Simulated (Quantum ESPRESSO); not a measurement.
## SnO: relaxation of cell and atoms (part 1 of 2)

SnO (4 atoms in the cell), computed with Kohn-Sham DFT of a periodic cell, PBEint, PseudoDojo 0.4.1 SR PBE standard, no spin polarisation (Quantum ESPRESSO 7.5).

The structure derives from a Materials Project entry.

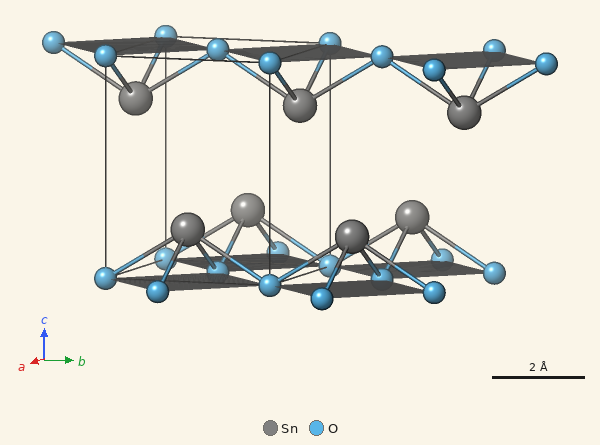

The structure (polyhedral view of the cell of the calculation, repeated 1 × 2 × 1, seen slightly off an axis; polyhedra are completed across the faces of the cell). An atom can appear more than once, as a periodic image.

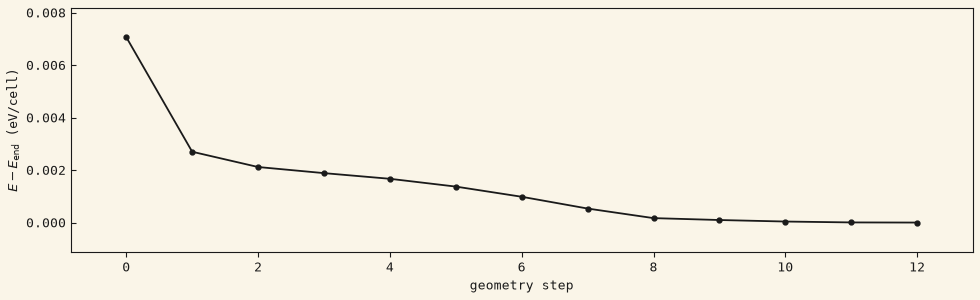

Progress of the relaxation, step by step (steps are counted from 0).

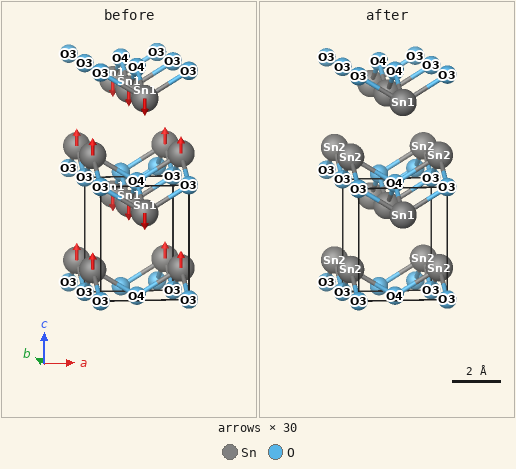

Before (left) and after (right) the relaxation, at one scale (ball-and-stick view of the cell of the calculation, repeated 1 × 2 × 2, seen slightly off an axis). The red arrows give the displacements (without the part carried along by the change of the cell), magnified 30 times. After 12 geometry steps the energy has fallen by 7.1 meV per cell of the calculation. The largest force component goes from 0.28 to 0.0027 eV/Å. The largest moves relative to the cell, 0.025 Å, are those of Sn1 and Sn2. O stays in place. The drawn cell changes as follows: a = b 3.814 → 3.832 Å (+0.5 %), c 4.887 → 4.807 Å (−1.6 %); the volume changes by −0.7 %. Among the contacts that change: Sn1–O3 2.227 → 2.238 Å. The space group stays P4/nmm (No. 129). (Atoms are counted from 1 in the order of the input.)

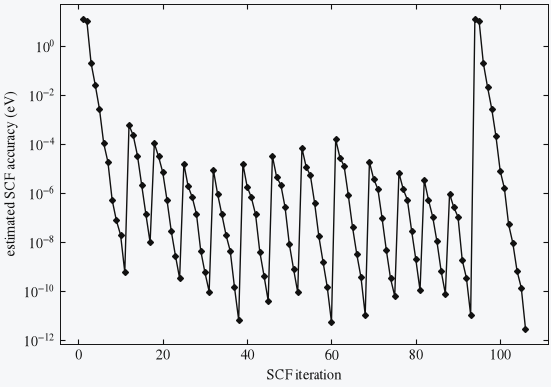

Convergence of the self-consistent field: estimated SCF accuracy against the iteration. The field takes 106 iterations in all.

These pictures come from the run below.

**Input file**
```
&CONTROL
  calculation = 'vc-relax'
  prefix = 'pwscf'
  outdir = './tmp'
  pseudo_dir = './pseudo'
  tprnfor = .true.
  tstress = .true.
  disk_io = 'low'
  nstep = 40
  forc_conv_thr = 0.0004
  etot_conv_thr = 1d-05
/
&SYSTEM
  ibrav = 0
  nat = 4
  ntyp = 2
  ecutwfc = 84
  nbnd = 28
  input_dft = 'XC-000I-000I-060L-062L-000I-000I'
  occupations = 'smearing'
  smearing = 'fd'
  degauss = 0.00367493
/
&ELECTRONS
  conv_thr = 8d-10
  electron_maxstep = 120
  mixing_beta = 0.5
/
&IONS
  ion_dynamics = 'bfgs'
/
&CELL
  cell_dynamics = 'bfgs'
  press = 0
  press_conv_thr = 0.3
/
ATOMIC_SPECIES
Sn   118.7100 Sn.upf
O     15.9990 O.upf
CELL_PARAMETERS angstrom
   3.8136952200    0.0000000000    0.0000000000
   0.0000000000    3.8136952200    0.0000000000
   0.0000000000    0.0000000000    4.8869133000
ATOMIC_POSITIONS angstrom
Sn     1.9068476100    0.0000000000    3.7366616531
Sn     0.0000000000    1.9068476100    1.1502516469
O      0.0000000000    0.0000000000    0.0000000000
O      1.9068476100    1.9068476100    0.0000000000
K_POINTS automatic
7 7 6 0 0 0
```

Command:
```bash
OMP_NUM_THREADS=1 pw.x -in pw.in > pw.out
```

**Log**
```
This program is part of the open-source Quantum ESPRESSO suite
     for quantum simulation of materials; please cite
         "P. Giannozzi et al., J. Phys.:Condens. Matter 21 395502 (2009);
         "P. Giannozzi et al., J. Phys.:Condens. Matter 29 465901 (2017);
         "P. Giannozzi et al., J. Chem. Phys. 152 154105 (2020);
          URL
     in publications or presentations arising from this work. More details at

     IMPORTANT: XC functional enforced from input :
     Exchange-correlation= XC-000I-000I-060L-062L-000I-000I
                           (   0   0  60  62   0   0   0)
     Any further DFT definition will be discarded
     Please, verify this is what you really want

     Message from routine setup:
     using ibrav=0 with symmetry is DISCOURAGED, use correct ibrav instead

     G-vector sticks info
     --------------------
     sticks:   dense  smooth     PW     G-vecs:    dense   smooth      PW
     Sum        1389    1389    401                49833    49833    7621

     Using Slab Decomposition

     bravais-lattice index     =            0
     lattice parameter (alat)  =       7.2068  a.u.
     unit-cell volume          =     479.6486 (a.u.)^3
     number of atoms/cell      =            4
     number of atomic types    =            2
     number of electrons       =        40.00
     number of Kohn-Sham states=           28
     kinetic-energy cutoff     =      84.0000  Ry
     charge density cutoff     =     336.0000  Ry
     scf convergence threshold =      8.0E-10
     mixing beta               =       0.5000
     number of iterations used =            8  plain     mixing
     energy convergence thresh.=      1.0E-05
     force convergence thresh. =      4.0E-04
     press convergence thresh. =      3.0E-01
     Exchange-correlation= XC-000I-000I-060L-062L-000I-000I
                           (   0   0  60  62   0   0   0)
     nstep                     =           40

     celldm(1)=   7.206839  celldm(2)=   0.000000  celldm(3)=   0.000000
     celldm(4)=   0.000000  celldm(5)=   0.000000  celldm(6)=   0.000000

     crystal axes: (cart. coord. in units of alat)
               a(1) = (   1.000000   0.000000   0.000000 )
               a(2) = (   0.000000   1.000000   0.000000 )
               a(3) = (   0.000000   0.000000   1.281412 )

     reciprocal axes: (cart. coord. in units 2 pi/alat)
               b(1) = (  1.000000  0.000000  0.000000 )
               b(2) = (  0.000000  1.000000  0.000000 )
               b(3) = (  0.000000  0.000000  0.780389 )

     PseudoPot. # 1 for Sn read from file:
     Sn.upf
     Pseudo is Norm-conserving + core correction, Zval = 14.0
     Generated using ONCVPSP code by D. R. Hamann
     Using radial grid of 1628 points,  6 beta functions with:
                l(1) =   0
                l(2) =   0
                l(3) =   1
                l(4) =   1
                l(5) =   2
                l(6) =   2

     PseudoPot. # 2 for O  read from file:
     O.upf
     Pseudo is Norm-conserving + core correction, Zval =  6.0
     Generated using ONCVPSP code by D. R. Hamann
     Using radial grid of  936 points,  5 beta functions with:
                l(1) =   0
                l(2) =   0
                l(3) =   1
                l(4) =   1
                l(5) =   2

     atomic species   valence    mass     pseudopotential
     Sn               14.00   118.71000     Sn( 1.00)
     O                 6.00    15.99900     O ( 1.00)

     16 Sym. Ops., with inversion, found ( 8 have fractional translation)

   Cartesian axes

     site n.     atom                  positions (alat units)
         1        Sn     tau(   1) = (   0.5000000   0.0000000   0.9798008  )
         2        Sn     tau(   2) = (   0.0000000   0.5000000   0.3016108  )
         3        O      tau(   3) = (   0.0000000   0.0000000   0.0000000  )
         4        O      tau(   4) = (   0.5000000   0.5000000   0.0000000  )

     number of k points=    40  Fermi-Dirac smearing, width (Ry)=  0.0037
                       cart. coord. in units 2pi/alat
        k(    1) = (   0.0000000   0.0000000   0.0000000), wk =   0.0068027
        k(    2) = (   0.0000000   0.0000000   0.1300649), wk =   0.0136054
        k(    3) = (   0.0000000   0.0000000   0.2601298), wk =   0.0136054
        k(    4) = (   0.0000000   0.0000000  -0.3901947), wk =   0.0068027
        k(    5) = (   0.0000000   0.1428571   0.0000000), wk =   0.0272109
        k(    6) = (   0.0000000   0.1428571   0.1300649), wk =   0.0544218
        k(    7) = (   0.0000000   0.1428571   0.2601298), wk =   0.0544218
        k(    8) = (   0.0000000   0.1428571  -0.3901947), wk =   0.0272109
        k(    9) = (   0.0000000   0.2857143   0.0000000), wk =   0.0272109
        k(   10) = (   0.0000000   0.2857143   0.1300649), wk =   0.0544218
        k(   11) = (   0.0000000   0.2857143   0.2601298), wk =   0.0544218
        k(   12) = (   0.0000000   0.2857143  -0.3901947), wk =   0.0272109
        k(   13) = (   0.0000000   0.4285714   0.0000000), wk =   0.0272109
        k(   14) = (   0.0000000   0.4285714   0.1300649), wk =   0.0544218
        k(   15) = (   0.0000000   0.4285714   0.2601298), wk =   0.0544218
        k(   16) = (   0.0000000   0.4285714  -0.3901947), wk =   0.0272109
        k(   17) = (   0.1428571   0.1428571   0.0000000), wk =   0.0272109
        k(   18) = (   0.1428571   0.1428571   0.1300649), wk =   0.0544218
        k(   19) = (   0.1428571   0.1428571   0.2601298), wk =   0.0544218
        k(   20) = (   0.1428571   0.1428571  -0.3901947), wk =   0.0272109
        k(   21) = (   0.1428571   0.2857143   0.0000000), wk =   0.0544218
        k(   22) = (   0.1428571   0.2857143   0.1300649), wk =   0.1088435
        k(   23) = (   0.1428571   0.2857143   0.2601298), wk =   0.1088435
        k(   24) = (   0.1428571   0.2857143  -0.3901947), wk =   0.0544218
        k(   25) = (   0.1428571   0.4285714   0.0000000), wk =   0.0544218
        k(   26) = (   0.1428571   0.4285714   0.1300649), wk =   0.1088435
        k(   27) = (   0.1428571   0.4285714   0.2601298), wk =   0.1088435
        k(   28) = (   0.1428571   0.4285714  -0.3901947), wk =   0.0544218
        k(   29) = (   0.2857143   0.2857143   0.0000000), wk =   0.0272109
        k(   30) = (   0.2857143   0.2857143   0.1300649), wk =   0.0544218
        k(   31) = (   0.2857143   0.2857143   0.2601298), wk =   0.0544218
        k(   32) = (   0.2857143   0.2857143  -0.3901947), wk =   0.0272109
        k(   33) = (   0.2857143   0.4285714   0.0000000), wk =   0.0544218
        k(   34) = (   0.2857143   0.4285714   0.1300649), wk =   0.1088435
        k(   35) = (   0.2857143   0.4285714   0.2601298), wk =   0.1088435
        k(   36) = (   0.2857143   0.4285714  -0.3901947), wk =   0.0544218
        k(   37) = (   0.4285714   0.4285714   0.0000000), wk =   0.0272109
        k(   38) = (   0.4285714   0.4285714   0.1300649), wk =   0.0544218
        k(   39) = (   0.4285714   0.4285714   0.2601298), wk =   0.0544218
        k(   40) = (   0.4285714   0.4285714  -0.3901947), wk =   0.0272109

     Dense  grid:    49833 G-vectors     FFT dimensions: (  48,  48,  54)

     WARNING: libxc functional with ID   60 depends
      on external parameters: check the user_guide of
      QE if you need to modify them or to check their
      default values.

     WARNING: libxc functional with ID   62 depends
      on external parameters: check the user_guide of
      QE if you need to modify them or to check their
      default values.

     Initial potential from superposition of free atoms

     starting charge      39.9969, renormalised to      40.0000
     Starting wfcs are   26 randomized atomic wfcs +    2 random wfcs

     Self-consistent Calculation

     iteration #  1     ecut=    84.00 Ry     beta= 0.50
     Davidson diagonalization with overlap
     ethr =  1.00E-02,  avg # of iterations =  5.7

     total energy              =    -379.99282035 Ry
     estimated scf accuracy    <       0.96652668 Ry

     iteration #  2     ecut=    84.00 Ry     beta= 0.50
     Davidson diagonalization with overlap
     ethr =  2.42E-03,  avg # of iterations =  2.3

     total energy              =    -380.21830972 Ry
     estimated scf accuracy    <       0.80393576 Ry

     iteration #  3     ecut=    84.00 Ry     beta= 0.50
     Davidson diagonalization with overlap
     ethr =  2.01E-03,  avg # of iterations =  2.3

     total energy              =    -380.37030934 Ry
     estimated scf accuracy    <       0.01527194 Ry

     iteration #  4     ecut=    84.00 Ry     beta= 0.50
     Davidson diagonalization with overlap
     ethr =  3.82E-05,  avg # of iterations =  2.8

     total energy              =    -380.37224661 Ry
     estimated scf accuracy    <       0.00188882 Ry

     iteration #  5     ecut=    84.00 Ry     beta= 0.50
     Davidson diagonalization with overlap
     ethr =  4.72E-06,  avg # of iterations =  3.0

     total energy              =    -380.37238142 Ry
     estimated scf accuracy    <       0.00019781 Ry

     iteration #  6     ecut=    84.00 Ry     beta= 0.50
     Davidson diagonalization with overlap
     ethr =  4.95E-07,  avg # of iterations =  2.0

     total energy              =    -380.37242296 Ry
     estimated scf accuracy    <       0.00000844 Ry

     iteration #  7     ecut=    84.00 Ry     beta= 0.50
     Davidson diagonalization with overlap
     ethr =  2.11E-08,  avg # of iterations =  2.0

     total energy              =    -380.37242381 Ry
     estimated scf accuracy    <       0.00000136 Ry

     iteration #  8     ecut=    84.00 Ry     beta= 0.50
     Davidson diagonalization with overlap
     ethr =  3.41E-09,  avg # of iterations =  2.0

     total energy              =    -380.37242410 Ry
     estimated scf accuracy    <       0.00000004 Ry

     iteration #  9     ecut=    84.00 Ry     beta= 0.50
     Davidson diagonalization with overlap
     ethr =  1.08E-10,  avg # of iterations =  2.0

     total energy              =    -380.37242411 Ry
     estimated scf accuracy    <          5.8E-09 Ry

     iteration # 10     ecut=    84.00 Ry     beta= 0.50
     Davidson diagonalization with overlap
     ethr =  1.46E-11,  avg # of iterations =  2.0

     total energy              =    -380.37242411 Ry
     estimated scf accuracy    <          1.5E-09 Ry

[... 86 further cycles ...]
     iteration #  4     ecut=    84.00 Ry     beta= 0.50
     Davidson diagonalization with overlap
     ethr =  3.91E-05,  avg # of iterations =  2.0

     total energy              =    -380.37278623 Ry
     estimated scf accuracy    <       0.00163112 Ry

     iteration #  5     ecut=    84.00 Ry     beta= 0.50
     Davidson diagonalization with overlap
     ethr =  4.08E-06,  avg # of iterations =  2.2

     total energy              =    -380.37288995 Ry
     estimated scf accuracy    <       0.00020269 Ry

     iteration #  6     ecut=    84.00 Ry     beta= 0.50
     Davidson diagonalization with overlap
     ethr =  5.07E-07,  avg # of iterations =  2.0

     total energy              =    -380.37293953 Ry
     estimated scf accuracy    <       0.00001515 Ry

     iteration #  7     ecut=    84.00 Ry     beta= 0.50
     Davidson diagonalization with overlap
     ethr =  3.79E-08,  avg # of iterations =  2.0

     total energy              =    -380.37294159 Ry
     estimated scf accuracy    <       0.00000061 Ry

     iteration #  8     ecut=    84.00 Ry     beta= 0.50
     Davidson diagonalization with overlap
     ethr =  1.53E-09,  avg # of iterations =  2.2

     total energy              =    -380.37294177 Ry
     estimated scf accuracy    <       0.00000012 Ry

     iteration #  9     ecut=    84.00 Ry     beta= 0.50
     Davidson diagonalization with overlap
     ethr =  2.94E-10,  avg # of iterations =  1.7

     total energy              =    -380.37294179 Ry
     estimated scf accuracy    <          4.0E-09 Ry

     iteration # 10     ecut=    84.00 Ry     beta= 0.50
     Davidson diagonalization with overlap
     ethr =  9.94E-12,  avg # of iterations =  2.4

     total energy              =    -380.37294179 Ry
     estimated scf accuracy    <          6.8E-10 Ry

     iteration # 11     ecut=    84.00 Ry     beta= 0.50
     Davidson diagonalization with overlap
     ethr =  1.69E-12,  avg # of iterations =  2.0

     total energy              =    -380.37294179 Ry
     estimated scf accuracy    <          5.0E-11 Ry

     iteration # 12     ecut=    84.00 Ry     beta= 0.50
     Davidson diagonalization with overlap
     ethr =  1.25E-13,  avg # of iterations =  2.0

     total energy              =    -380.37294179 Ry
     estimated scf accuracy    <          1.0E-11 Ry

     iteration # 13     ecut=    84.00 Ry     beta= 0.50
     Davidson diagonalization with overlap
     ethr =  1.00E-13,  avg # of iterations =  1.0

     End of self-consistent calculation

          k = 0.0000 0.0000 0.0000 (  6183 PWs)   bands (ev):
```

Timing: the PBEint cell relaxation behind this (4 atoms in its input) took 13 min of wall time on one thread of AMD EPYC 7B13 (Zen 3). The host was shared with other jobs, which can slow a run.
